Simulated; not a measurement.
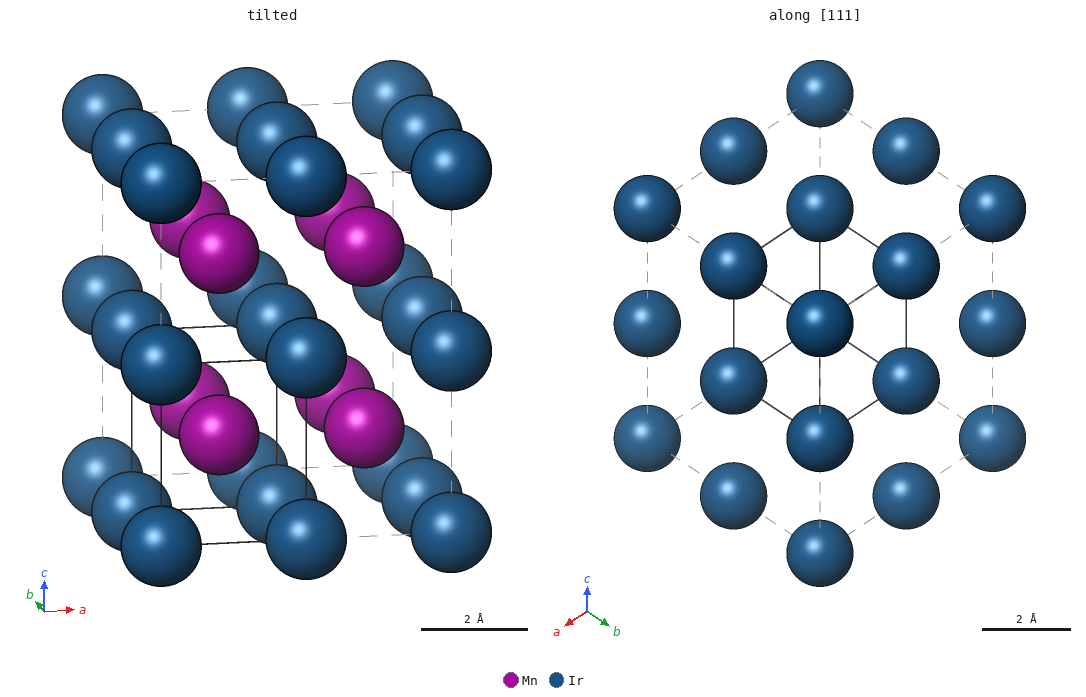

The image is a spheres-only drawing of a crystal, viewed slightly off an axis and along [111]. The structure is repeated 2×2×2 times; solid lines mark one conventional unit cell.

State composition, symmetry and coordination.

- Composition: MnIr.
- Symmetry: P4/mmm (No. 123), primitive tetragonal lattice.
- In terms of structure types, this is CuAu (L1₀) type.
- Cell content 1 Mn, 1 Ir; Z = 1.
- Each Mn has eight Ir and four Mn in a cuboctahedral arrangement (about 2.7 Å to Ir, 2.8 Å to Mn). Each Ir atom is coordinated by eight Mn and four Ir in a cuboctahedral arrangement (about 2.7 Å to Mn, 2.8 Å to Ir).

Starting structure: a structure as deposited in the Crystallography Open Database. Earlier steps of the study may have refined or changed the cell and positions. The program was used for an electronic-structure calculation on it.

The PBE phonon run behind this needed 8.9 min of wall time on one thread of Intel Xeon at 2.5 GHz (Skylake/Cascade Lake), with a peak memory of 1.8 GiB. The host was shared with other jobs. The program was a development build.
